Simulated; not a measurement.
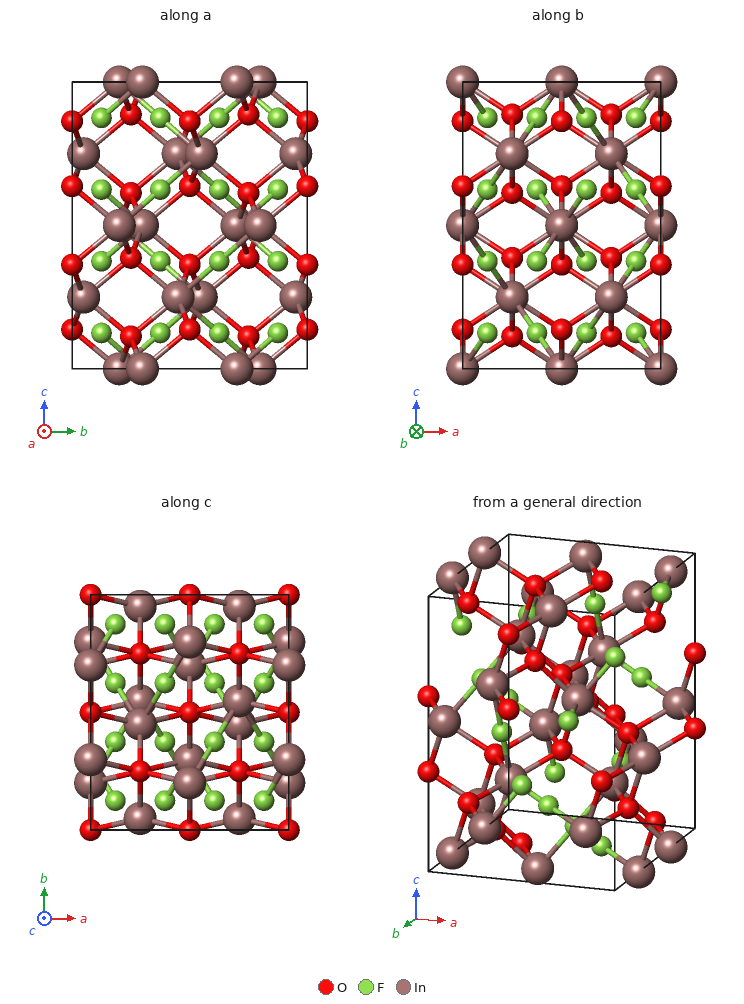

Ball-and-stick drawing of the structure, looking along the a axis, along the b axis, along the c axis and from a general direction. The lines enclose the conventional unit cell; boundary atoms appear with their images.

Bonding distances used: F–In up to 2.59 Å, In–O up to 2.70 Å (cut-off distances).

The composition is InOF.

**What does the coordination shell of O look like?**

Each O has four In in a distorted tetrahedral arrangement.

**What is In bonded to?**

Each In has four O and two F.

**How far does the bonding extend?**

The bonds build a three-dimensional framework.

About the cell: it is a structure as deposited in the Crystallography Open Database, scaled to 101.6 % of the listed volume, and it is unrelaxed. It was run through an electronic-structure code as a DFT input.

At this level of theory the cell isn't at rest (compressed, at 5 GPa), so its distances can differ from those at equilibrium, the more so the softer the solid.

The run behind this (12 atoms in its input) needed 3.4 min of wall time on one thread (processor not recorded). The program was a development build.
